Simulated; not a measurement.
# Geometry relaxation of Al9Ga8N16 (charge +3) (part 3 of 3)

The same run, continued: Al9Ga8N16 (defect cell, 33 atoms in the cell, total charge +3); DFT PBE, scalar-relativistic, plane waves, PAW, no spin polarisation; cutoff 420 eV, 2×2×2 k-mesh, Gaussian smearing of 0.01 eV. The structure derives from a Materials Project entry. It belongs to a series of runs on one base structure; here: Al interstitial, charge +3, atoms relaxed at the host's cell.

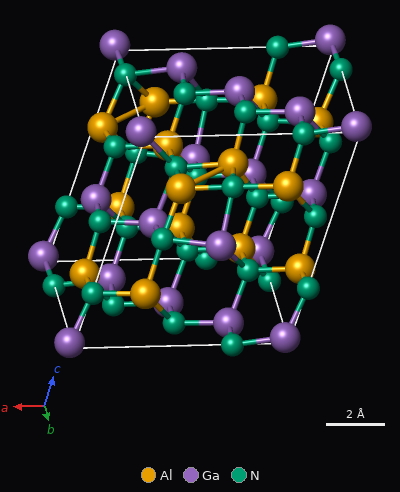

**Figure 1.** The geometry at step 4 of the log (ball-and-stick view of the cell of the calculation, seen at an oblique angle).

## Summary

```csv
quantity,value
outcome,converged
electrons treated,208
free energy,−41302.7807 eV
Fermi energy,10.119 eV
gap on the k-point mesh,3.95 eV
final volume,358.41 Å³
largest force (length of the vector) at the end,0.017 eV/Å
hardware,"4 threads of Arm Neoverse V1, 24 GiB of memory available, shared host"
wall time,30 s (CPU time 2 min)
peak memory,1 GiB
```
